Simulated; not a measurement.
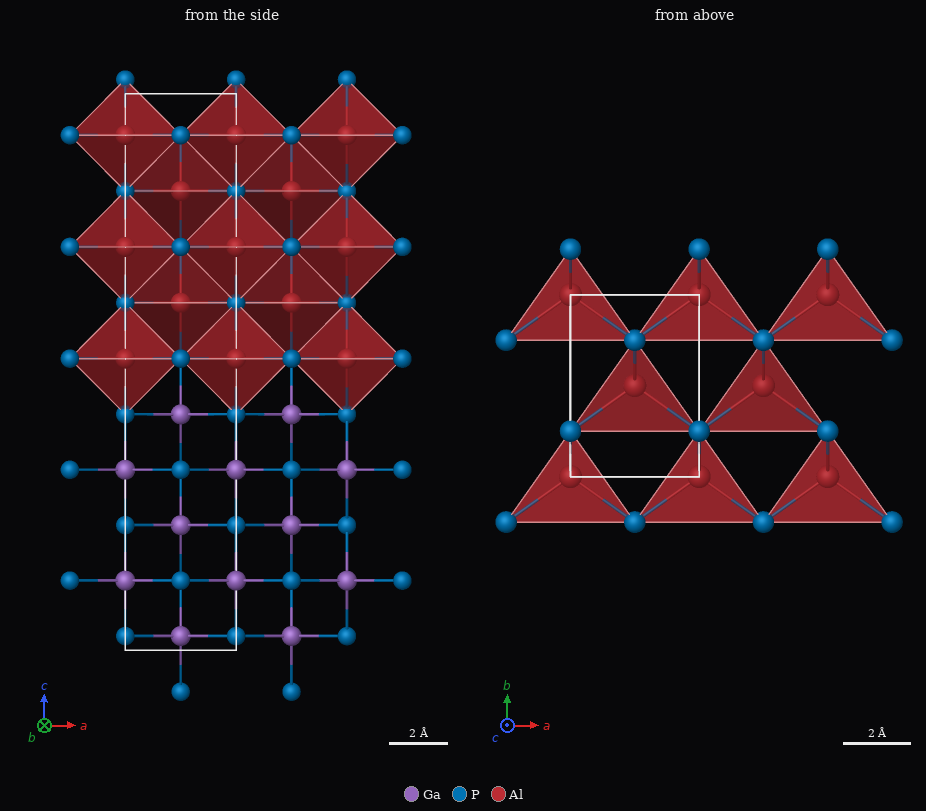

A polyhedral picture of a periodic stack of two materials, seen from the side and from above; the box is the simulation cell in a reduced setting, and 2×1 cells are drawn in the plane (a layer on the cell's face shows at both ends).

Q: What does the stack consist of?

A: GaP (1 1 0) (F-43m, 10 atoms) and AlP (1 1 0) (F-43m, 10 atoms).

Q: Give the in-plane cell and the period of the stack.

A: The in-plane vectors are 3.85 and 5.45 Å long, those of GaP, to which AlP is strained; the stack repeats after 19.4 Å.

The atoms and the stacking vector were relaxed with DFT r2SCAN, scalar-relativistic, plane waves, PAW, the in-plane cell held. The two parents, named as they started, are listed structures, not always the stable forms, and thin layers can change their stacking on relaxation.

Cost: the r2SCAN cell relaxation behind this (20 atoms in its input) took 5.7 min on 2 threads of Arm Neoverse V1, with a peak memory of 2.2 GiB. The host was shared with other jobs. The program was a development build.
